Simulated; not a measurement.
Read the following structure.

```
Mo S
1.0
     3.14150    0.00000    0.00000
    -1.57075    2.72062    0.00000
     0.00000    0.00000   34.33731
Mo S
2 2
Direct
  0.00000 0.00000 0.24808
  0.00000 0.00000 0.75192
  0.33333 0.66667 0.29345
  0.33333 0.66667 0.70840
```

### Work out the structure from the coordinates.

Formula: MoS. It has 4 atoms to the cell (2 Mo, 2 S). Around each Mo lie three S in a trigonal pyramidal arrangement at 2.35 to 2.39 Å. Each S atom is coordinated by three Mo in a trigonal pyramidal arrangement at 2.35 to 2.39 Å. Some metal-metal contacts may not be counted. The contacts within bonding distance build MoS layers parallel to (001).

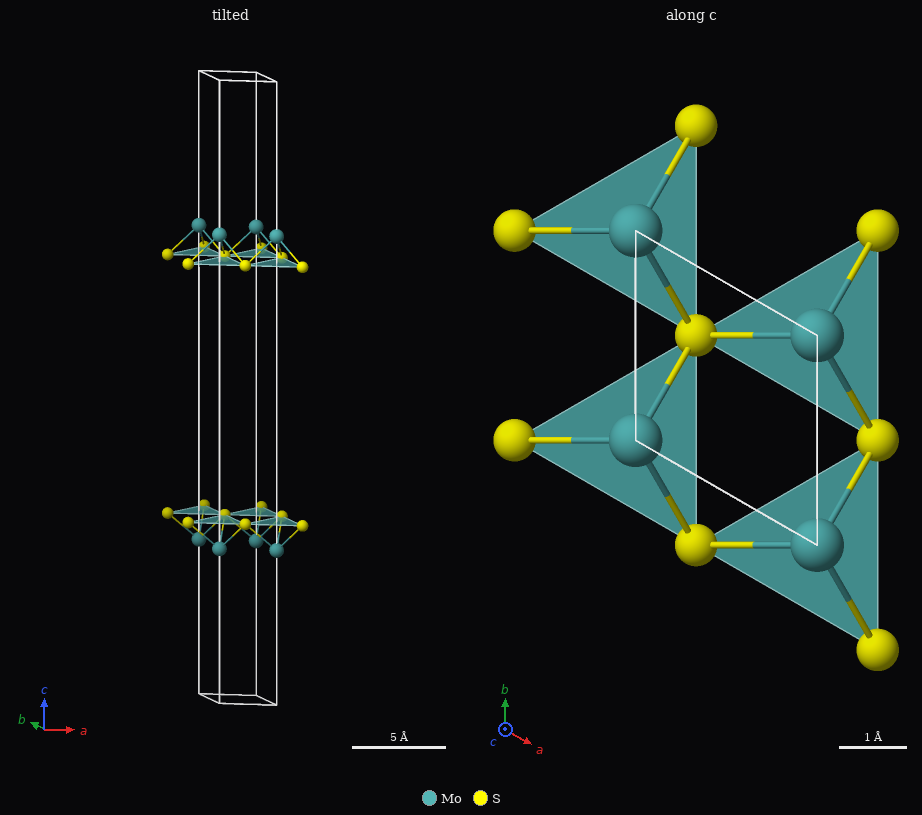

The crystal in a polyhedral representation, seen slightly off an axis and along the c axis. Thin lines show the simulation cell, with boundary atoms drawn in all their periodic places. Some atoms of the next cells are drawn as well. Colours: molybdenum teal, sulfur yellow.

The model was built from a structure based on an entry of the Materials Project, from which, or from its relaxed cell, a slab was cut. The atoms were relaxed in a fixed cell with DFT PBEsol, scalar-relativistic, plane waves, PAW, but for two held in place.

Some atoms or directions were held in place while the rest relaxed, and force components of up to 1.1 eV/Å remain.

A run of the PBEsol relaxation behind this (4 atoms in its input) took 23 s (wall time) on 2 threads of Intel Xeon Platinum 8375C (Ice Lake), with a peak memory of 0.57 GiB. The command was `dft run input.yaml --threads 2 --pin off --max-ram 5120MiB --backend cpu --events-out ev --progress --plain --runs-dir out`. The host was shared, so the time is rough. The program was a development build.
